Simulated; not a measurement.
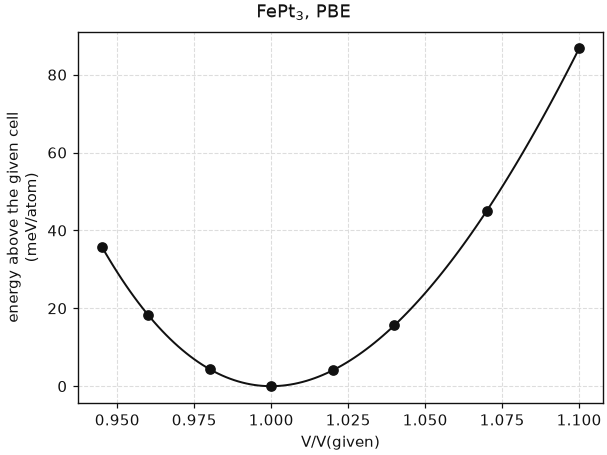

Plotted: energy above the given cell against V/V(given) for FePt₃, space group P4/mmm (No. 123).

Structure:
```
Fe Pt
1.0
     3.89192    0.00000    0.00000
     0.00000    3.91158    3.91158
     0.00000    0.00000    7.82315
Fe Pt
2 6
Direct
  0.00000 0.00000 0.00000
  0.00000 0.00000 0.50000
  0.00000 0.50000 0.00000
  0.50000 0.00000 0.25000
  0.50000 0.50000 0.75000
  0.00000 0.50000 0.50000
  0.50000 0.00000 0.75000
  0.50000 0.50000 0.25000
```

How it was computed, with an electronic-structure code: plane-wave density functional theory, PAW datasets, Gaussian smearing 0.05 eV: equation of state, the given cell scaled in volume with shape and atoms relaxed at each volume (as far as symmetry leaves them free); third-order Birch-Murnaghan fit. Level: PBE, collinear spin. The state reached is antiferromagnetic.

- PAW set: soft_2
- wave cutoff: 420 eV
- k mesh: 10×10×5
- symmetry use: detected

V(given) is 14.89 Å³/atom.

From this curve and the settings, what does the calculation give for the pressure and largest site moment at the same points?

The pressure falls from 14.9 GPa at V/V(given) 0.945 to −16.9 GPa at 1.100, and changes sign near 1.000. The largest site moment rises from 3.216 μB at V/V(given) 0.945 to 3.448 μB at 1.100.

| V/V(given) | pressure (GPa) | largest site moment (μB) |
| --- | --- | --- |
| 0.945 | 14.9 | 3.216 |
| 0.960 | 10.3 | 3.245 |
| 0.980 | 4.8 | 3.282 |
| 1.000 | 0.0 | 3.315 |
| 1.020 | −4.3 | 3.346 |
| 1.040 | −8.0 | 3.374 |
| 1.070 | −12.9 | 3.413 |
| 1.100 | −16.9 | 3.448 |

Limits of the calculation: not tested for a lower state.

Time and hardware: 8 of the runs behind this (inputs of 8 atoms) needed 71 s to 5 min of wall time each (median 78 s), on 4 threads of Arm Neoverse V2. Launch command: `dft run input.yaml --threads 4 --pin off --max-ram 7168MiB --backend cpu --events-out ev --progress --plain --runs-dir out`. The hosts were shared, so the times are rough. The program was a development build.
